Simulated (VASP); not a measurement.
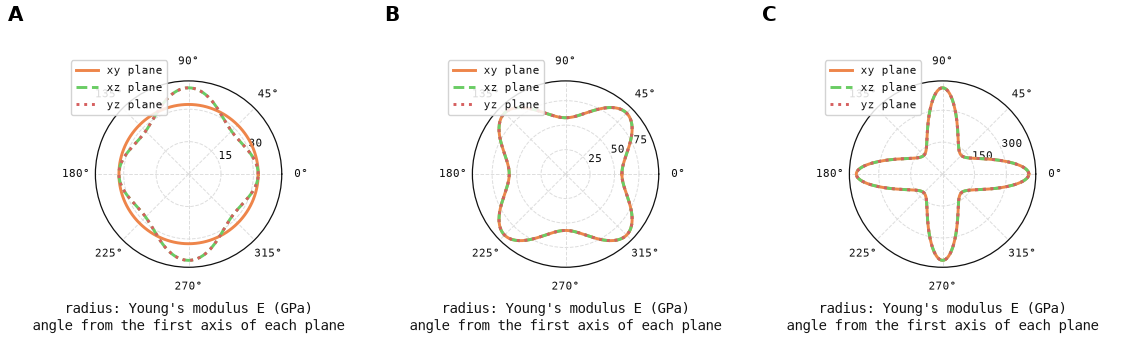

Each panel shows the Young's modulus as a function of direction in the xy, xz and yz planes for one of these solids: HfB, Fm-3m (No. 225), 13.7 Å³/atom; InP, F-43m (No. 216), 25.4 Å³/atom; MgTe, P6_3mc (No. 186), 33.4 Å³/atom.

Computed with VASP 6.6.1: plane-wave DFT, no spin polarisation; elastic constants in Voigt order on the axes of the given cell. Level: PBEsol.

### Match the panels to the solids.

A is MgTe (E along x, y, z: 32.2, 32.2, 39.9 GPa); B is InP (E along x, y, z: 57.5, 57.5, 57.5 GPa); C is HfB (E along x, y, z: 406, 406, 406 GPa).

Time and hardware: 3 timed runs behind this (PBEsol elastic-constant) took 2.6 to 29 min of wall time each, on one MPI rank of various AMD EPYC and Intel Xeon processors. Shared hosts.
